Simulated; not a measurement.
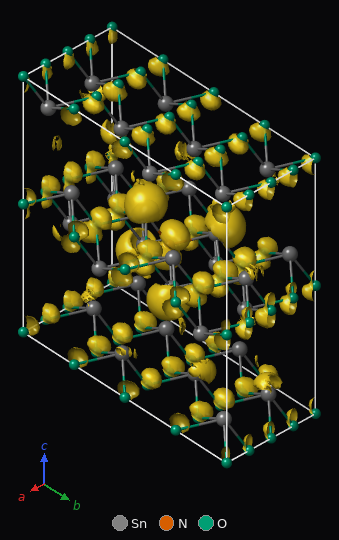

*N on an oxygen site in SnO (64-site supercell, relaxed). Density of the Kohn–Sham states between −0.03 and +0.03 eV from the Fermi level, scaled to one electron: yellow surface at 0.003 1/Å³, in the supercell (defect at the centre) seen slightly off an axis.*

Host space group Cmce; k mesh 1×1×1 (Γ alone, too coarse to place levels well against the band edges), Gaussian smearing of 0.05 eV; spin-polarised. The host cell comes from a database of computed structures, not from a measurement. The defect started at one place with small seeded moments; other sites and spin states weren't tried.

Computed with an electronic-structure code, DFT PBE, scalar-relativistic, plane waves, PAW.

In a PAW calculation such maps are meaningful between the atoms, not at the nuclei.

**Is this a localised defect state, and where does it sit?**

The summed density of these states is spread over much of the cell: about 15 % lies on the five atoms within 2.2 Å of the site, out of 64.
Shares are sums over atomic cells sized by the Bader volumes.
Projected on a minimal set of atomic orbitals, a measure other than the cells, its character is Sn 5s (45 %) and O 2p (45 %).
The window holds 2 spin-orbitals, partly filled.
The perfect supercell's gap on this k mesh is 0.5 eV (semilocal functionals narrow gaps, and a coarse mesh can miss the band edges).
The defect cell has no gap at its Fermi level, and these states belong to a host band.

Run times: 34 s (state densities), 5.8 s (perfect supercell) and 87 s (neutral defect), on 8 threads of Arm Neoverse V2, on a shared host.
